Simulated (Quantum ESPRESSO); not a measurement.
## La₃In: 7 runs along one coordinate

System: La₃In (Pm-3m, 4 atoms in the cell).
Method: Kohn-Sham DFT of a periodic cell, PW86PBE, PseudoDojo 0.4.1 SR PBE standard, no spin polarisation (Quantum ESPRESSO 7.5).

The 7 runs differ only in the geometry, by an even scaling of the cell at fixed fractional positions. The structure derives from an entry of the Crystallography Open Database.

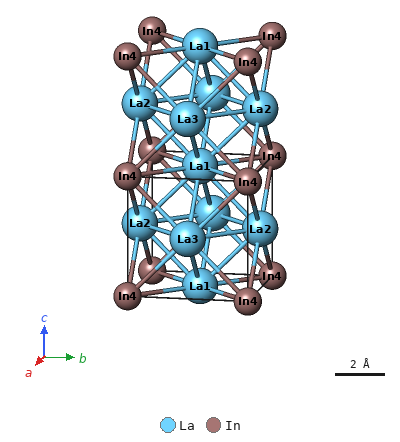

Figure 1. The structure of run 4 (ball-and-stick view of the cell of the calculation, repeated 1 × 1 × 2, seen slightly off an axis; atoms are numbered from 1 in the order of the input). An atom can appear more than once, as a periodic image.

### Input of run 4
```
&CONTROL
  calculation = 'scf'
  prefix = 'pwscf'
  outdir = './tmp'
  pseudo_dir = './pseudo'
  tprnfor = .true.
  tstress = .true.
  disk_io = 'nowf'
/
&SYSTEM
  ibrav = 0
  nat = 4
  ntyp = 2
  ecutwfc = 110
  nbnd = 32
  input_dft = 'pw86pbe'
  occupations = 'smearing'
  smearing = 'fd'
  degauss = 0.00367493
/
&ELECTRONS
  conv_thr = 8d-10
  electron_maxstep = 120
  mixing_beta = 0.5
/
ATOMIC_SPECIES
La   138.9055 La.upf
In   114.8180 In.upf
CELL_PARAMETERS angstrom
   5.1100000000    0.0000000000    0.0000000000
   0.0000000000    5.1100000000    0.0000000000
   0.0000000000    0.0000000000    5.1100000000
ATOMIC_POSITIONS crystal
La     0.5000000000    0.5000000000    0.0000000000
La     0.5000000000    0.0000000000    0.5000000000
La     0.0000000000    0.5000000000    0.5000000000
In     0.0000000000    0.0000000000    0.0000000000
K_POINTS automatic
5 5 5 0 0 0
```

Command:
```bash
OMP_NUM_THREADS=1 pw.x -in pw.in > pw.out
```

Run 5 differs from it as follows:
```diff
-   5.1100000000    0.0000000000    0.0000000000
-   0.0000000000    5.1100000000    0.0000000000
-   0.0000000000    0.0000000000    5.1100000000
+   5.1438420459    0.0000000000    0.0000000000
+   0.0000000000    5.1438420459    0.0000000000
+   0.0000000000    0.0000000000    5.1438420459
```

### Results, with one run withheld

| run | volume per atom (Å³) | free energy per atom, from the lowest run given (meV) | pressure (GPa) |
| --- | --- | --- | --- |
| 1 | 31.357 | 38.44 | 4.22 |
| 2 | 32.024 | 23.05 | 3.16 |
| 3 | 32.691 | 11.89 | 2.19 |
| 4 | 33.358 | 4.55 | 1.32 |
| 5 | 34.025 | ? | ? |
| 6 | 34.693 | 0.00 | −0.20 |
| 7 | 35.360 | 2.18 | −0.86 |

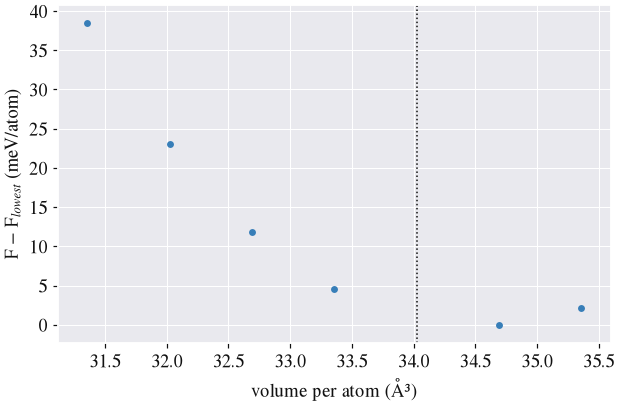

Figure 2. Free energy per atom of the runs given; the dotted line marks run 5.

Estimate the energy of run 5 from the others.

A cubic polynomial in V^(−2/3) (the Birch–Murnaghan form), fitted to the 6 runs given, misses them by under 0.01 meV per atom. With x = V^(−2/3) − 0.09681 Å⁻², it reads F = 5.9758 + 4920.5 x + 9.9401e+05 x² − 3.6302e+05 x³ (meV per atom). At run 5 it gives 0.70 meV per atom, and the run itself gives 0.69. The slope of the fit gives a pressure −dF/dV of 0.53 GPa there, and the run prints 0.52 GPa. The fit has its minimum at 34.512 Å³ per atom, where V d²F/dV² gives 36.6 GPa: the bulk modulus at this level, since symmetry fixes the shape and the positions.

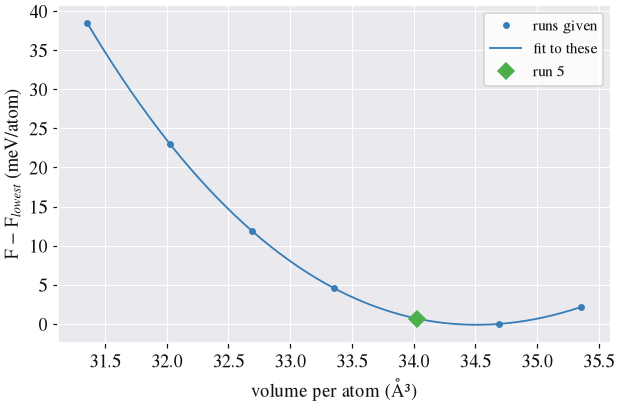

Figure 3. The fit and the withheld run.

### Some lines of the output (run 5)
```
[...]
     total energy              =    -343.85115077 Ry
     total energy              =    -343.85673836 Ry
     total energy              =    -343.85940479 Ry
     total energy              =    -343.85950397 Ry
     total energy              =    -343.85952209 Ry
     total energy              =    -343.85952904 Ry
     total energy              =    -343.85953398 Ry
     total energy              =    -343.85953428 Ry
     total energy              =    -343.85953439 Ry
     the Fermi energy is    11.2233 ev
!    total energy              =    -343.85953439 Ry
     The total energy is F=E-TS. E is the sum of the following terms:
     Computing stress (Cartesian axis) and pressure
          total   stress  (Ry/bohr**3)                   (kbar)     P=        5.23
```

Notes: Further notes kept with the run: potentials made for another functional. Points of doubt noted for this run: potentials made for another functional.

Time and hardware: 7 timed runs behind this (PW86PBE single point; inputs of 4 atoms) took 1.9 to 3.3 min of wall time each (median 2.5 min), on one thread of Intel Xeon Platinum 8581C (Emerald Rapids). The hosts were shared with other jobs, which can slow a run.
